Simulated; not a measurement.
**Si$_{16}$NO$_{30}$ (charge −1): geometry relaxation (part 3 of 3)**

The same run, continued: Si$_{16}$NO$_{30}$ (defect cell, 47 atoms in the cell, total charge −1); DFT PBEsol, scalar-relativistic, plane waves, PAW, PAW set soft_1, no spin polarisation; cutoff 420 eV, 1×1×2 k-mesh, Gaussian smearing of 0.05 eV. The structure derives from an entry of the Crystallography Open Database. It belongs to a series of runs on one base structure; here: end point A relaxed.

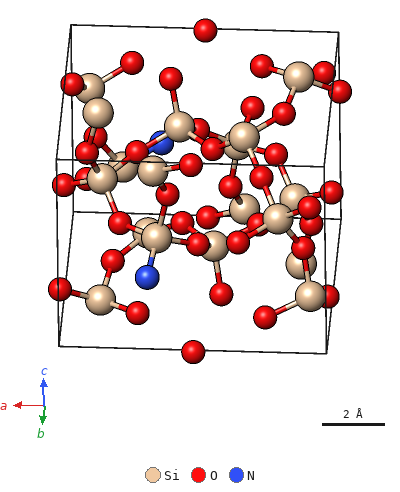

Figure 1. The geometry at step 6 of the log (ball-and-stick view of the cell of the calculation, seen at an oblique angle).

Trajectory as extended XYZ, continued
```
47
Lattice="0.0980 6.1524 6.1548 0.0980 -6.1524 6.1548 7.0666 0.0000 0.0000" Properties=species:S:1:pos:R:3:forces:R:3 step=4 energy=-27190.41457
Si    4.6453   -4.3994    6.6390    0.1115   0.1479   0.1961
Si    0.7263    1.6925    2.6642   -0.1605  -0.0923   0.0837
Si    6.1858   -1.7405    5.6939   -0.0966  -0.2119  -0.0811
Si    2.9179   -1.6651    3.4702   -0.0586   0.2307  -0.0755
Si    3.6617    1.1983    3.3660   -0.0245  -0.1035  -0.0143
Si    5.3568    1.1565    5.9190   -0.1424   0.0688  -0.2119
Si    7.0237   -1.1677    2.7888    0.0547  -0.0415   0.0455
Si    5.4233    4.9789    6.4376    0.0233   0.0655  -0.0221
O    -0.0236    3.0541    3.0611    0.0055  -0.0851  -0.0581
O     0.9625   -4.5538    4.6470    0.0035   0.0441   0.0864
O     2.8394   -1.5279    7.6436    0.0179  -0.0853  -0.0545
O     6.8851    1.6985    5.7894   -0.1418  -0.0496   0.0721
O     2.0518    1.3389    3.5265   -0.1055   0.0817  -0.0098
O     3.8843    4.5036    6.6185   -0.1465  -0.0869  -0.2311
O     1.5429   -1.4797    2.6233   -0.0428   0.0077  -0.0389
O     4.1903    1.9634    2.0497   -0.0210   0.0421  -0.0971
O     1.1626   -4.4128    7.2391    0.0325   0.0686   0.0523
O     6.4978   -1.9269    4.1138    0.0435   0.0249   0.0005
O     2.5829   -1.6289    5.0455    0.0016  -0.0729   0.1157
O     6.7722    0.4361    2.9527    0.1919   0.0953  -0.0509
O     5.5879   -5.7042    6.4638   -0.0240  -0.0564  -0.1043
O     3.9120   -0.4142    3.1239   -0.0415  -0.0818   0.0810
O     5.2144   -0.4630    5.8881    0.1442   0.1449   0.1665
Si    1.2449    2.0348    6.5714    0.3375   0.4694  -0.0670
Si    4.3771    1.6743    8.8665   -0.1561  -0.0303   0.0316
Si    2.5029    4.2011    5.7010   -0.3307  -0.8109  -0.0322
Si    6.4790   -1.6856    9.6156    0.1197   0.2167  -0.0360
Si    0.2884    1.1560    9.4535    0.1048  -0.1262  -0.1421
Si    1.7597   -5.1500    5.9259   -0.1307   0.0870  -0.0615
Si    3.5006   -1.1936    9.1155   -0.0971  -0.3284  -0.5179
Si    2.0144   -0.9566    6.4057    0.0752   0.0422  -0.0290
O     5.4408   -3.0872    6.1597   -0.0281  -0.0143   0.0173
O     3.6070   -3.0682    3.1183    0.0923  -0.0466  -0.0103
O     4.4956    1.6871    4.6527    0.1549   0.0935   0.1669
O     6.3178    4.3954    7.6682   -0.0777  -0.0108  -0.0937
O     3.3068   -4.6651    5.7733   -0.0832  -0.0025   0.0314
O     5.7778    1.4898    9.6617   -0.0389   0.0437   0.0541
O     0.4666   -1.4528    6.5328   -0.0501  -0.0139  -0.0179
O     5.1249   -1.3974    8.7922   -0.1816  -0.0640   0.1148
O     0.8824    1.9838    8.1900   -0.0697  -0.0738   0.0629
O     4.6838    1.7149    7.2755    0.1093   0.0229  -0.0395
N     2.8411   -2.2047   10.2394    0.3409   0.8774   0.5691
O     6.0591    4.4602    5.0477    0.0121  -0.1645   0.1562
O     3.3549    0.4712    9.2517    0.1788  -0.1492   0.0508
O     2.1417    0.6677    6.3139   -0.1033  -0.1008  -0.0155
O     0.4361   -0.4562    9.2455   -0.0826  -0.0126   0.1009
O     1.5695    5.5496    6.0772    0.2791   0.0418  -0.1435
47
Lattice="0.0980 6.1524 6.1548 0.0980 -6.1524 6.1548 7.0666 0.0000 0.0000" Properties=species:S:1:pos:R:3:forces:R:3 step=5 energy=-27190.53437
Si    4.6405   -4.4033    6.6304   -0.2005   0.0207  -0.1324
Si    0.7306    1.7047    2.6665    0.0044   0.1698  -0.0577
Si    6.1666   -1.7372    5.6995    0.0920  -0.0144   0.0871
Si    2.8958   -1.6757    3.4685    0.0691  -0.1671   0.0454
Si    3.6673    1.1997    3.3735    0.0054   0.0469  -0.0066
Si    5.3872    1.1973    5.9054    0.0959   0.0410   0.1063
Si    7.0173   -1.1691    2.7860   -0.0904  -0.0162  -0.0518
Si    5.3827    4.9571    6.4336   -0.0942  -0.0871   0.0086
O    -0.0196    3.0581    3.0613    0.0129  -0.0304   0.0513
O     0.9494   -4.5424    4.6522   -0.0112   0.0039  -0.0615
O     2.8314   -1.6038    7.6166    0.0167   0.0631  -0.0043
O     6.9183    1.7271    5.7871    0.0997   0.0034  -0.0180
O     2.0668    1.4236    3.5361    0.0912  -0.1204   0.0406
O     3.8549    4.4558    6.6476    0.0688   0.0246   0.0174
O     1.5298   -1.5009    2.6092    0.0057   0.0084   0.0074
O     4.2071    1.9348    2.0438    0.0044  -0.0201   0.0702
O     1.1588   -4.3794    7.2425   -0.0493  -0.0314   0.0432
O     6.4848   -1.9033    4.1203   -0.0057   0.0347  -0.0360
O     2.5581   -1.6807    5.0443    0.0180   0.0614  -0.0380
O     6.8072    0.4382    2.9469   -0.0539  -0.0481   0.0310
O     5.5483   -5.7257    6.3928    0.0384   0.0044   0.0510
O     3.8847   -0.4162    3.1695    0.0351   0.0405  -0.0184
O     5.2534   -0.4218    5.9456   -0.0451  -0.0362  -0.0748
Si    1.2888    2.0398    6.5700   -0.3002  -0.1648  -0.0004
Si    4.3914    1.6890    8.8361    0.0827   0.0257  -0.0003
Si    2.4688    4.1802    5.7334    0.1809   0.1178  -0.0491
Si    6.4666   -1.6999    9.6445   -0.0633  -0.0868  -0.0871
Si    0.2890    1.1509    9.4535   -0.0816   0.0090   0.1137
Si    1.7434   -5.1309    5.9329    0.1233  -0.0238  -0.0058
Si    3.5121   -1.2174    9.0576    0.1051   0.0758   0.0887
Si    2.0017   -0.9903    6.3974   -0.0957  -0.1237  -0.0405
O     5.4130   -3.0811    6.1495    0.0294   0.0306   0.0103
O     3.6075   -3.0714    3.1181   -0.0619   0.0733  -0.0066
O     4.5285    1.7139    4.6384   -0.0731  -0.0251  -0.0761
O     6.2870    4.4120    7.6744    0.0632   0.0167   0.0777
O     3.2844   -4.6356    5.7790    0.0622   0.0087  -0.0043
O     5.7834    1.5175    9.6514    0.0493  -0.0126  -0.0084
O     0.4570   -1.4892    6.5381    0.0311   0.0579   0.0129
O     5.1292   -1.4597    8.7823   -0.0276  -0.0034   0.0120
O     0.8985    1.9526    8.1849    0.1012   0.0483  -0.1146
O     4.7372    1.7939    7.2553   -0.0694  -0.0478  -0.0447
N     2.8824   -2.0691   10.2921   -0.0518  -0.0868   0.1406
O     6.0339    4.3757    5.0748    0.0436   0.0566  -0.0216
O     3.4131    0.4473    9.1606   -0.1503   0.0711  -0.0288
O     2.1310    0.6314    6.2998    0.0719   0.1461   0.0245
O     0.4100   -0.4639    9.3021    0.0670   0.0499  -0.0337
O     1.5968    5.5724    6.1146   -0.1422  -0.1623  -0.0173
47
Lattice="0.0980 6.1524 6.1548 0.0980 -6.1524 6.1548 7.0666 0.0000 0.0000" Properties=species:S:1:pos:R:3:forces:R:3 step=6 energy=-27190.55226
Si    4.6283   -4.3983    6.6320    0.0472  -0.0299   0.0751
Si    0.7277    1.7014    2.6716    0.0054  -0.0924   0.0391
Si    6.1788   -1.7447    5.7000   -0.0252   0.0422  -0.0575
Si    2.9065   -1.6707    3.4651   -0.0189   0.0781  -0.0355
Si    3.6646    1.2002    3.3705   -0.0148  -0.0166   0.0025
Si    5.3785    1.1830    5.9044   -0.0346  -0.0048  -0.0406
Si    7.0180   -1.1694    2.7879    0.0359   0.0168   0.0168
Si    5.3910    4.9616    6.4374    0.0086   0.0088  -0.0040
O    -0.0191    3.0562    3.0707   -0.0011   0.0204  -0.0179
O     0.9478   -4.5486    4.6537    0.0145  -0.0028   0.0299
O     2.8383   -1.5751    7.6211   -0.0066  -0.0155  -0.0241
O     6.9080    1.7167    5.7817   -0.0443   0.0059   0.0009
O     2.0614    1.3922    3.5421   -0.0474   0.0252  -0.0257
O     3.8651    4.4590    6.6482   -0.0103  -0.0150  -0.0150
O     1.5348   -1.4894    2.6131    0.0098  -0.0082   0.0012
O     4.1888    1.9521    2.0456    0.0034   0.0210  -0.0596
O     1.1549   -4.4060    7.2465    0.0178   0.0125  -0.0188
O     6.4952   -1.9158    4.1194    0.0000  -0.0247   0.0277
O     2.5719   -1.6540    5.0412   -0.0039  -0.0202   0.0221
O     6.7965    0.4361    2.9612    0.0034   0.0247  -0.0201
O     5.5480   -5.7194    6.4278   -0.0079   0.0047  -0.0207
O     3.8977   -0.4129    3.1497   -0.0057  -0.0283   0.0119
O     5.2477   -0.4366    5.9155    0.0061   0.0070   0.0299
Si    1.2650    2.0390    6.5679    0.1182   0.0484   0.0126
Si    4.3863    1.6850    8.8416   -0.0283   0.0114  -0.0276
Si    2.4839    4.1712    5.7320   -0.0539  -0.0374  -0.0205
Si    6.4710   -1.6914    9.6319    0.0220   0.0186   0.0457
Si    0.2889    1.1528    9.4529    0.0245  -0.0031  -0.0433
Si    1.7432   -5.1506    5.9310   -0.0282  -0.0507  -0.0030
Si    3.5138   -1.2031    9.0704   -0.0627  -0.0531   0.0380
Si    2.0072   -0.9750    6.3964    0.0436   0.0590   0.0143
O     5.4229   -3.0847    6.1580   -0.0123  -0.0080  -0.0034
O     3.6105   -3.0658    3.1103    0.0235  -0.0361   0.0151
O     4.5193    1.7087    4.6391    0.0295   0.0034   0.0394
O     6.2971    4.4059    7.6745   -0.0097  -0.0028  -0.0269
O     3.2832   -4.6475    5.7732   -0.0182   0.0118  -0.0026
O     5.7805    1.5047    9.6515   -0.0149   0.0134   0.0032
O     0.4631   -1.4712    6.5396   -0.0200  -0.0309  -0.0081
O     5.1297   -1.4371    8.7801    0.0282   0.0075   0.0012
O     0.8962    1.9648    8.1846   -0.0482  -0.0070   0.0547
O     4.7180    1.7620    7.2558    0.0175   0.0021   0.0081
N     2.8954   -2.0919   10.2907    0.0345   0.0552  -0.0198
O     6.0450    4.4110    5.0661   -0.0030  -0.0094   0.0039
O     3.3843    0.4618    9.1816    0.0336  -0.0040   0.0075
O     2.1364    0.6511    6.3082   -0.0029  -0.0771  -0.0177
O     0.4238   -0.4602    9.2803   -0.0206  -0.0214   0.0039
O     1.5807    5.5478    6.0955    0.0158   0.1008   0.0079
47
Lattice="0.0980 6.1524 6.1548 0.0980 -6.1524 6.1548 7.0666 0.0000 0.0000" Properties=species:S:1:pos:R:3:forces:R:3 step=7 energy=-27190.55443
Si    4.6301   -4.3993    6.6321    0.0000   0.0114  -0.0133
Si    0.7272    1.7002    2.6708   -0.0023   0.0048  -0.0055
Si    6.1761   -1.7428    5.6979   -0.0018  -0.0116   0.0070
Si    2.9055   -1.6703    3.4653    0.0063  -0.0053   0.0044
Si    3.6650    1.2005    3.3706   -0.0027  -0.0019  -0.0024
Si    5.3807    1.1867    5.9041   -0.0002  -0.0004   0.0043
Si    7.0181   -1.1691    2.7869   -0.0038  -0.0009   0.0012
Si    5.3889    4.9599    6.4365    0.0024   0.0023  -0.0026
O    -0.0170    3.0575    3.0677   -0.0039  -0.0016   0.0049
O     0.9467   -4.5486    4.6548    0.0012  -0.0043  -0.0030
O     2.8384   -1.5818    7.6201    0.0036   0.0030   0.0080
O     6.9102    1.7212    5.7854    0.0007  -0.0014  -0.0046
O     2.0616    1.3960    3.5400    0.0040  -0.0056   0.0052
O     3.8633    4.4557    6.6472   -0.0014   0.0006  -0.0012
O     1.5346   -1.4898    2.6128   -0.0007   0.0033  -0.0023
O     4.1911    1.9509    2.0446   -0.0013  -0.0038   0.0086
O     1.1558   -4.4013    7.2462   -0.0001  -0.0037   0.0005
O     6.4931   -1.9146    4.1183    0.0018   0.0023  -0.0069
O     2.5716   -1.6597    5.0419    0.0028   0.0038  -0.0033
O     6.7951    0.4368    2.9569    0.0044  -0.0011   0.0019
O     5.5465   -5.7209    6.4197   -0.0017  -0.0052   0.0033
O     3.8974   -0.4132    3.1534   -0.0020   0.0016  -0.0010
O     5.2499   -0.4331    5.9222    0.0017   0.0063  -0.0017
Si    1.2720    2.0384    6.5708   -0.0063  -0.0001  -0.0037
Si    4.3863    1.6862    8.8391   -0.0011   0.0041   0.0046
Si    2.4795    4.1726    5.7326   -0.0009   0.0028   0.0151
Si    6.4717   -1.6930    9.6355    0.0005  -0.0044  -0.0064
Si    0.2883    1.1522    9.4534   -0.0015  -0.0011   0.0111
Si    1.7431   -5.1479    5.9320    0.0018   0.0146  -0.0046
Si    3.5127   -1.2058    9.0695    0.0093   0.0120  -0.0192
Si    2.0072   -0.9796    6.3966   -0.0070  -0.0092   0.0006
O     5.4192   -3.0833    6.1550   -0.0001  -0.0006   0.0018
O     3.6102   -3.0668    3.1130   -0.0019   0.0041  -0.0020
O     4.5210    1.7102    4.6389    0.0000  -0.0005  -0.0051
O     6.2962    4.4072    7.6734    0.0028   0.0010   0.0015
O     3.2823   -4.6434    5.7745   -0.0025  -0.0055  -0.0004
O     5.7803    1.5076    9.6501    0.0016  -0.0005  -0.0026
O     0.4630   -1.4791    6.5366    0.0049   0.0071   0.0013
O     5.1302   -1.4394    8.7836   -0.0073  -0.0003   0.0037
O     0.8958    1.9646    8.1868    0.0071   0.0016  -0.0113
O     4.7196    1.7677    7.2544   -0.0008   0.0006  -0.0030
N     2.8933   -2.0854   10.2926   -0.0044  -0.0083   0.0093
O     6.0456    4.4042    5.0687    0.0021  -0.0006   0.0042
O     3.3882    0.4599    9.1768   -0.0012  -0.0042   0.0008
O     2.1353    0.6450    6.3064   -0.0013   0.0104   0.0027
O     0.4220   -0.4609    9.2832   -0.0018  -0.0002  -0.0002
O     1.5829    5.5532    6.1010    0.0009  -0.0151   0.0005
47
Lattice="0.0980 6.1524 6.1548 0.0980 -6.1524 6.1548 7.0666 0.0000 0.0000" Properties=species:S:1:pos:R:3:forces:R:3 step=8 energy=-27190.55443
Si    4.6301   -4.3993    6.6321    0.0000   0.0114  -0.0134
Si    0.7272    1.7002    2.6708   -0.0024   0.0049  -0.0056
Si    6.1761   -1.7428    5.6979   -0.0018  -0.0116   0.0071
Si    2.9055   -1.6703    3.4653    0.0063  -0.0054   0.0044
Si    3.6650    1.2005    3.3706   -0.0028  -0.0019  -0.0025
Si    5.3807    1.1867    5.9041   -0.0001  -0.0003   0.0044
Si    7.0181   -1.1691    2.7869   -0.0038  -0.0009   0.0012
Si    5.3889    4.9599    6.4365    0.0023   0.0023  -0.0026
O    -0.0170    3.0575    3.0677   -0.0039  -0.0016   0.0050
O     0.9467   -4.5486    4.6548    0.0012  -0.0043  -0.0030
O     2.8384   -1.5818    7.6201    0.0036   0.0031   0.0080
O     6.9102    1.7212    5.7854    0.0006  -0.0014  -0.0047
O     2.0616    1.3960    3.5400    0.0040  -0.0056   0.0052
O     3.8633    4.4557    6.6472   -0.0014   0.0007  -0.0012
O     1.5346   -1.4898    2.6128   -0.0007   0.0033  -0.0024
O     4.1911    1.9509    2.0446   -0.0013  -0.0038   0.0087
O     1.1558   -4.4013    7.2462   -0.0001  -0.0039   0.0004
O     6.4931   -1.9146    4.1183    0.0018   0.0023  -0.0069
O     2.5716   -1.6597    5.0419    0.0028   0.0039  -0.0032
O     6.7951    0.4368    2.9569    0.0045  -0.0011   0.0019
O     5.5465   -5.7209    6.4197   -0.0017  -0.0051   0.0034
O     3.8974   -0.4132    3.1534   -0.0020   0.0016  -0.0011
O     5.2499   -0.4331    5.9222    0.0016   0.0062  -0.0018
Si    1.2720    2.0384    6.5708   -0.0062  -0.0001  -0.0037
Si    4.3863    1.6862    8.8391   -0.0011   0.0041   0.0046
Si    2.4795    4.1726    5.7326   -0.0010   0.0029   0.0152
Si    6.4717   -1.6930    9.6355    0.0005  -0.0044  -0.0065
Si    0.2883    1.1522    9.4534   -0.0015  -0.0011   0.0112
Si    1.7431   -5.1479    5.9320    0.0019   0.0146  -0.0046
Si    3.5127   -1.2058    9.0695    0.0093   0.0121  -0.0192
Si    2.0072   -0.9796    6.3966   -0.0070  -0.0093   0.0006
O     5.4192   -3.0833    6.1550   -0.0001  -0.0006   0.0018
O     3.6102   -3.0668    3.1130   -0.0019   0.0041  -0.0021
O     4.5210    1.7102    4.6389    0.0000  -0.0005  -0.0051
O     6.2962    4.4072    7.6734    0.0029   0.0010   0.0015
O     3.2823   -4.6434    5.7745   -0.0025  -0.0056  -0.0004
O     5.7803    1.5076    9.6501    0.0017  -0.0005  -0.0026
O     0.4630   -1.4791    6.5366    0.0050   0.0072   0.0013
O     5.1302   -1.4394    8.7836   -0.0074  -0.0003   0.0037
O     0.8958    1.9646    8.1868    0.0071   0.0016  -0.0113
O     4.7196    1.7677    7.2544   -0.0008   0.0005  -0.0030
N     2.8933   -2.0854   10.2926   -0.0044  -0.0084   0.0092
O     6.0456    4.4042    5.0687    0.0021  -0.0005   0.0041
O     3.3882    0.4599    9.1768   -0.0013  -0.0042   0.0009
O     2.1353    0.6450    6.3064   -0.0012   0.0104   0.0028
O     0.4220   -0.4609    9.2832   -0.0018  -0.0002  -0.0003
O     1.5829    5.5532    6.1010    0.0009  -0.0152   0.0004
```

Summary

- outcome: converged
- electrons treated: 250
- free energy: −27190.5544 eV
- Fermi energy: 7.685 eV
- final volume: 535.19 Å³
- largest force (length of the vector) at the end: 0.025 eV/Å
- hardware: 2 threads of Arm Neoverse V2, 24 GiB of memory available, shared host
- wall time: 39 s (CPU time 75 s)
- peak memory: 1.1 GiB

Remarks

The program warns: the PAW datasets were made with another functional. The cell is charged and computed with a neutralising background, so its energy and pressure depend on the cell and aren't those of a real crystal. The k-point mesh may be coarse for a cell of this size, so the results may not be converged.
